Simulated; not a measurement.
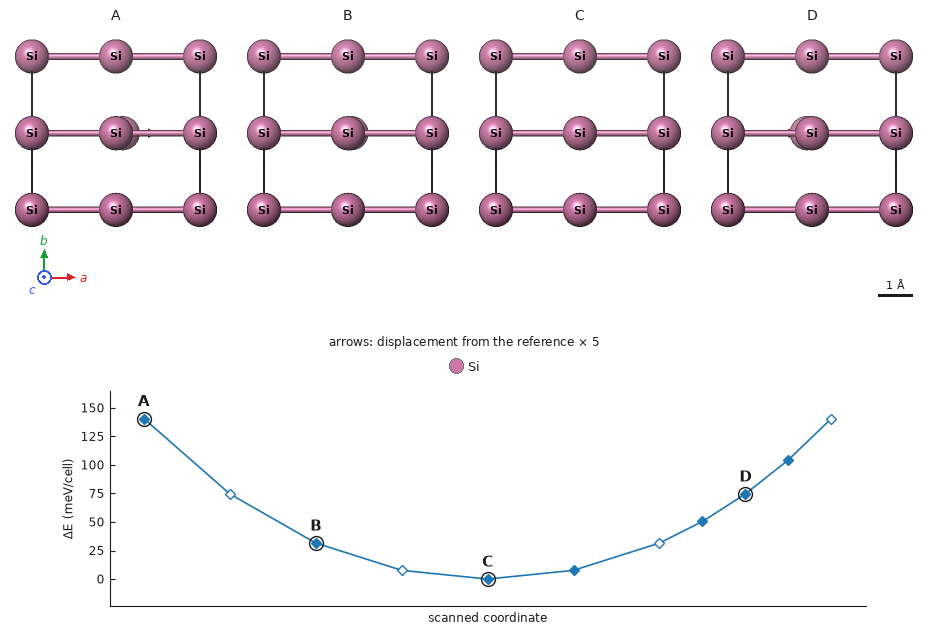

Frames of a one-coordinate scan of crystalline Si (P6/mmm). Hollow markers are points alike by symmetry, not computed again. The picture is a ball-and-stick view of the cell of the calculation, seen along the c axis. Red arrows: displacements from the reference.

All numbers below come from DFT r2SCAN, scalar-relativistic, plane waves, PAW. Set-up: plane-wave cutoff 500 eV; k-point mesh 12 × 12 × 12; occupations gaussian; smearing width 0.15 eV; no spin polarisation. Energies (free energies at the smearing named) are counted from the relaxed crystal.

Question: Which coordinate changes from frame to frame?

Answer: A Si atom (one in each cell of 8 atoms) is moved towards the nearest copy of atom 2 (Si) at 2.494 Å, all else fixed. In the frames the displacement is −0.20 Å (A), −0.10 Å (B), 0.00 Å (C), 0.15 Å (D). The lowest computed point lies at the displacement 0.00 Å (0.0 meV/cell). At the ends of the scan the energy is 140.7 meV/cell (−0.20 Å) and 140.7 meV/cell (0.20 Å). A fit over the points gives a curvature at zero of about 6.3 eV/Å². The well is symmetric. At the highest point the shortest interatomic distance is 2.29 Å, against 2.49 Å in the reference. The distortion takes the space group from P6/mmm to P6mm.

Cost: 7 of the runs behind this (r2SCAN single point; inputs of 8 atoms) took 31 to 73 s of wall time each (median 42 s), on one thread of Intel Xeon Platinum 8488C (Sapphire Rapids). Launch command: `dft run input.yaml --threads 1 --pin off --max-ram 2560MiB --backend cpu --events-out ev --progress --plain --runs-dir out`. The hosts were shared, and the program was a development build.
